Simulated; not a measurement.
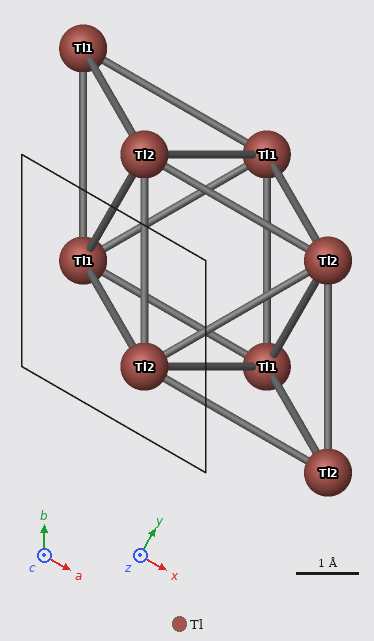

A scan of a crystal of Tl (P6_3/mmc): the cell is strained in shear in the xy plane, with the atoms kept at their fractional coordinates. x, y and z are the Cartesian axes of the input. The picture shows the reference cell. Style: ball-and-stick. Shown: the cell of the calculation, repeated 2 × 2 × 1 with one cell outlined, along the c axis.

Computed with DFT PBE, scalar-relativistic, plane waves, PAW. (plane-wave cutoff 420 eV; k-point mesh 18 × 18 × 10; occupations gaussian; smearing width 0.15 eV; no spin polarisation). Energies (free energies at the smearing named) are counted from the cell as listed in its source, which wasn't relaxed.

```
CELL_PARAMETERS angstrom
3.45600 0.00000 0.00000
-1.72800 2.99298 0.00000
0.00000 0.00000 5.52500
ATOMIC_POSITIONS crystal
Tl 0.33333 0.66667 0.25000
Tl 0.66667 0.33333 0.75000
```

> What energies does the calculation give (the strain: −0.1500, −0.1125, −0.0750, −0.0375, 0.0000, 0.0187, 0.0375, 0.0562, 0.0750, 0.0937, 0.1125, 0.1312, 0.1500)?

```csv
engineering shear strain,energy change (meV/atom)
−0.1500,23.4
−0.1125,12.8
−0.0750,5.3
−0.0375,1.2
0.0000,0.0
0.0187,0.3
0.0375,1.2
0.0562,2.8
0.0750,5.3
0.0937,8.7
0.1125,12.8
0.1312,17.7
0.1500,23.4
```

Points that are alike by symmetry were computed once.

Of the computed points the lowest is at the strain 0.00, 0.0 meV/atom. At the ends of the scan the energy is 23.4 meV/atom (−0.15) and 23.4 meV/atom (0.15). The unrelaxed reference is under a pressure of 3.2 GPa. The distortion takes the space group from P6_3/mmc to P2_1/m. At the strain −0.15 the cell of the drawing goes a 3.456 → 3.466 Å, b 3.456 → 3.683 Å, γ 120.0° → 126.3°.

As a plot (hollow markers are points alike by symmetry):

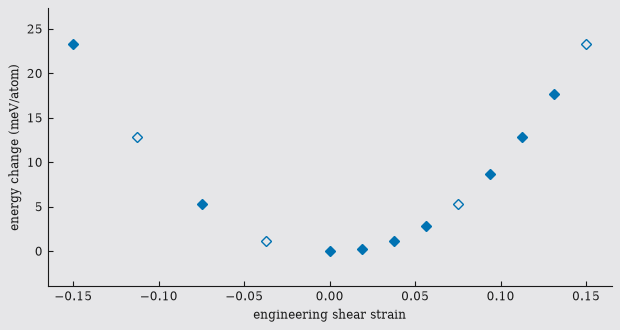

Time and hardware: 9 of the runs behind this (PBE single point; inputs of 2 atoms) needed 10 to 23 s of wall time each (median 17 s), on one thread of Arm Neoverse V1 or Intel Xeon 6975P-C (Granite Rapids). Launch command: `dft run input.yaml --threads 1 --pin off --max-ram 2560MiB --backend cpu --events-out ev --progress --plain --runs-dir out`. The hosts were shared, and the program was a development build.
